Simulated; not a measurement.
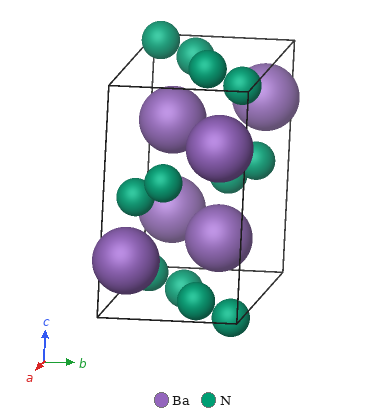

The figure gives a spheres-only picture of the atoms, viewed slightly off an axis. The lines enclose the conventional unit cell; boundary atoms appear with their images.

Unit-cell dimensions: a = 6.796 Å, b = 4.181 Å, c = 6.820 Å, α = 90.00°, β = 104.56°, γ = 90.00°.

**What composition does the cell have?**

BaN2. The cell holds 4 Ba, 8 N, counting shared atoms by their share.

**To which lattice type does it belong?**

Base-centred monoclinic.

**Space group?**

C2/c (No. 15), with Ba on 4e and N on 8f.

The initial geometry was a structure based on an entry of the Crystallography Open Database. It was relaxed at fixed volume with the program, DFT PBEsol, scalar-relativistic, plane waves, PAW.

At this level of theory the run's own cell isn't at rest (compressed, at 10 GPa), so its distances can differ from those at equilibrium, the more so the softer the solid.

Time and hardware: the PBEsol fixed-volume relaxation behind this (6 atoms in its input) needed 2.3 min (wall time) on one thread of Arm Neoverse V1, with a peak memory of 0.59 GiB. The host was shared with other jobs. The program was a development build.
